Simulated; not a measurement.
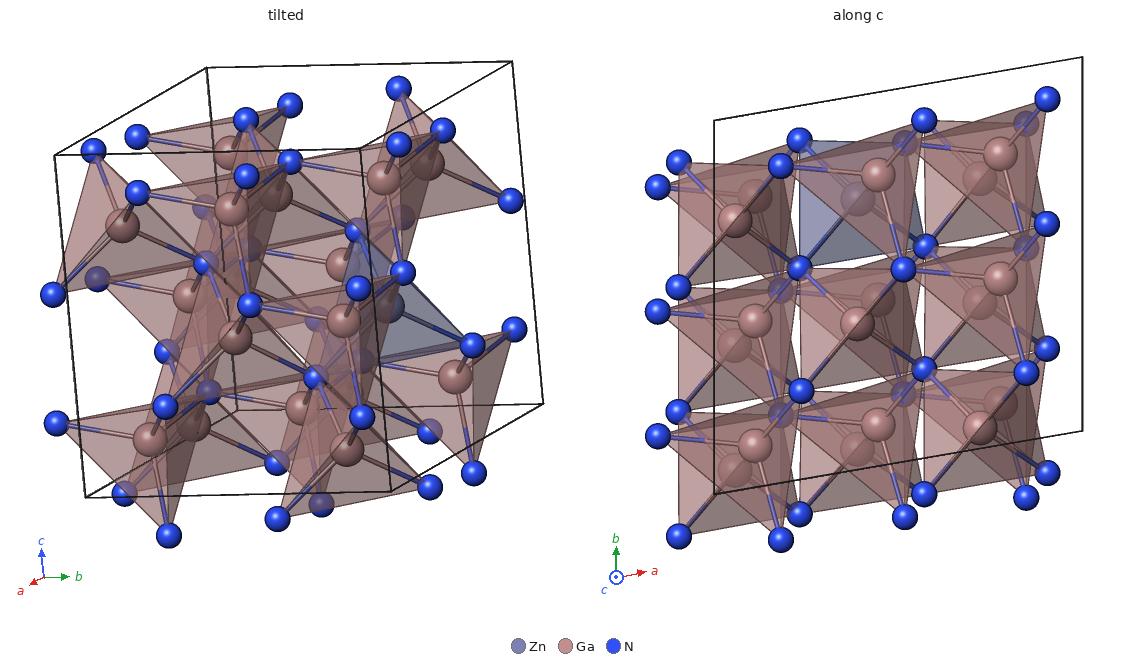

An orthographic polyhedral view of the structure, slightly off an axis and along the c axis. The edges of the simulation cell are marked. Some neighbours outside the box are added.

The composition is ZnGa17N18.

### Which atoms are bonded to Zn?

Four N in a tetrahedral arrangement.

### What does the coordination shell of Ga look like?

Four N in a tetrahedral arrangement.

### How do the bonded atoms link up through the crystal?

The bonds build a three-dimensional framework.

### How do the coordination polyhedra connect to each other, and what are they?

The polyhedra are GaN4 tetrahedra and ZnN4 tetrahedra; they share corners.

The cell started as a structure listed in the Materials Project, repeated into a supercell with a point defect put in. The atoms were relaxed in a fixed cell with DFT PBEsol, scalar-relativistic, plane waves, PAW.

Cost: the PBEsol relaxation behind this (36 atoms in its input) took 60 s of wall time on 8 threads of Arm Neoverse V1, with a peak memory of 1.7 GiB. The host was shared with other jobs. The program was a development build.
